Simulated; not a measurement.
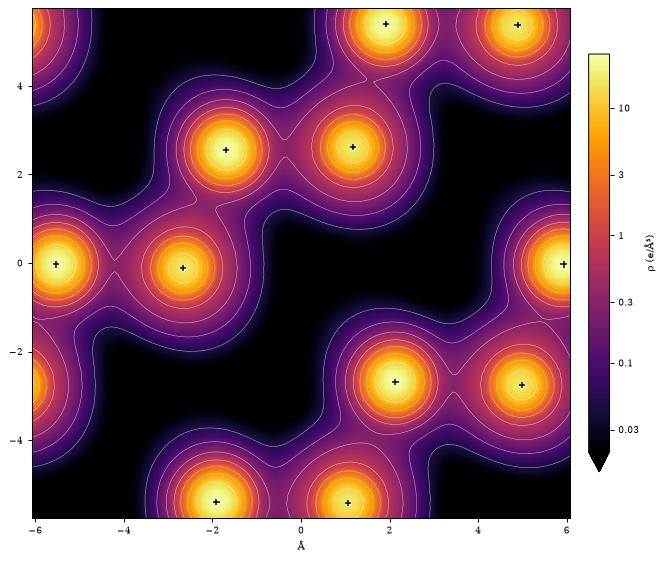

The valence charge density (pseudo) on a plane through atoms (crosses mark nuclei in the plane).

Computed with an electronic-structure code, DFT PBE, scalar-relativistic, plane waves, PAW.

Candidates:
A. SrNi5As3, a = 3.77 Å, b = 12.25 Å, c = 11.96 Å, α = 90.00°, β = 90.00°, γ = 90.00°. Space group Cmcm; a structure from a database of computed crystals, not necessarily the ambient phase; computed without spin polarisation.
B. Cd14Te17 (cell with a defect), a = 11.46 Å, b = 11.46 Å, c = 11.46 Å, α = 109.47°, β = 109.47°, γ = 109.47°. The program warned that a starting moment wasn't kept; spin-polarised, but the moments vanished.
C. SrTiO3, a = 3.94 Å, b = 3.94 Å, c = 3.94 Å, α = 90.00°, β = 90.00°, γ = 90.00°. Space group Pm-3m; computed without spin polarisation.

Which system is this?

Answer. Candidate B: Cd14Te17 on the (011̄) plane of the calculation cell, which holds Cd and Te. Cd–Te (2.86 Å): the density is about 0.32 e/Å³ at the midpoint. Cd–Te (2.86 Å): ρ at the midpoint is about 0.32 e/Å³.

Wall times: PBE cell relaxation (2 runs, 5 to 18 atoms), 9 s to 2.5 min each on 2 to 8 threads; PBE relaxation (31 atoms), 8.3 min on 8 threads. They ran on various Intel Xeon processors. This isn't a like-for-like benchmark. The hosts were shared with other jobs. The program was a development build.
